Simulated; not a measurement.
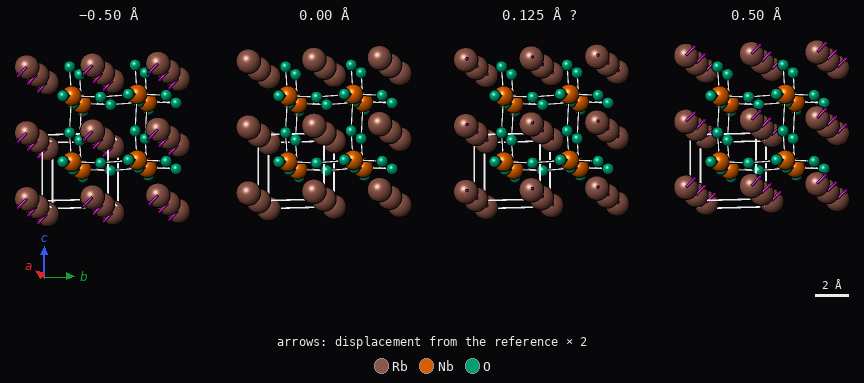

Solid RbNbO3 (Amm2): the whole Rb sublattice is shifted rigidly, towards the nearest copy of atom 3 (O) at 2.723 Å, all else fixed. The picture is a ball-and-stick view of the cell of the calculation, repeated 2 × 2 × 2 with one cell outlined, seen along the a axis, with a slight tilt. Purple arrows: displacements from the reference.

Method: DFT PBE, scalar-relativistic, plane waves, PAW. Set-up: plane-wave cutoff 420 eV; k-point mesh 8 × 8 × 8; occupations gaussian; smearing width 0.05 eV; no spin polarisation. Energies (free energies at the smearing named) are counted from the cell as listed in its source, which wasn't relaxed.

```
displacement (Å)  energy change (meV/cell)
          −0.500                       665
          −0.375                       357
          −0.250                       150
          −0.125                        33
           0.000                         0
           0.125                         ?
           0.250                       220
           0.375                       517
           0.500                       995
```

**Estimate the missing energy from the other rows, and compare with the calculation.**

A straight line between the two neighbours gives 110 meV/cell. A cubic through the four nearest rows (−0.125, 0.000, 0.250, 0.375) gives, with Lagrange weights, (−0.1667)(33) + (0.6667)(0) + (0.6667)(220) + (−0.1667)(517) = 55 meV/cell. The calculation gives 57 meV/cell, so the cubic is 2 meV/cell too low and the straight line 53 meV/cell too high, as the curve bends upwards here.

The whole profile:

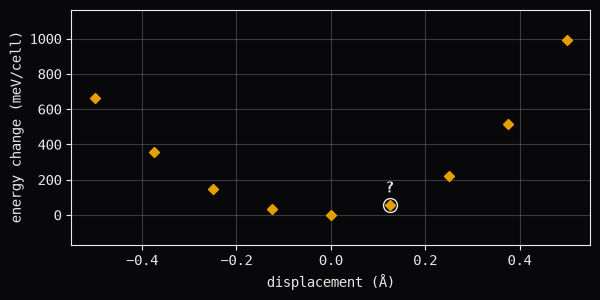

Timing: 9 of the runs behind this (PBE single point; inputs of 5 atoms) needed 9.2 to 10 s of wall time each (median 9.4 s), on one thread (processor not recorded). The program was a development build.
